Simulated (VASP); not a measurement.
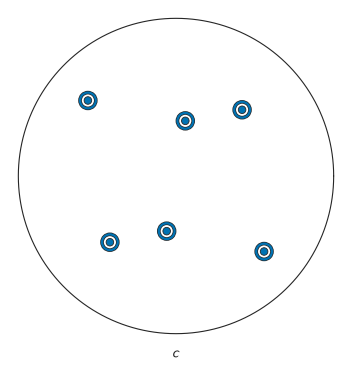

Stereographic projection: filled dots lie in the upper hemisphere, open rings in the lower. The b axis points at the viewer. The poles are all faces of one general form. Computed from the symmetry operations of a computed or model structure of composition Nb4C3.

Question: Identify the point group and its elements.

Answer: -3m (D3d), order 12, trigonal system: one threefold axis, three twofold axes, three mirror planes, an inversion centre.

Question: Which physical properties does it allow?

Answer: It is centrosymmetric, so neither piezoelectric nor pyroelectric; it is not chiral.

Cost: the PBE single point behind this (7 atoms in its input) took 65 min (wall time) on one MPI rank of Intel Xeon Platinum 8488C (Sapphire Rapids). The host was shared with other jobs, which can slow a run.
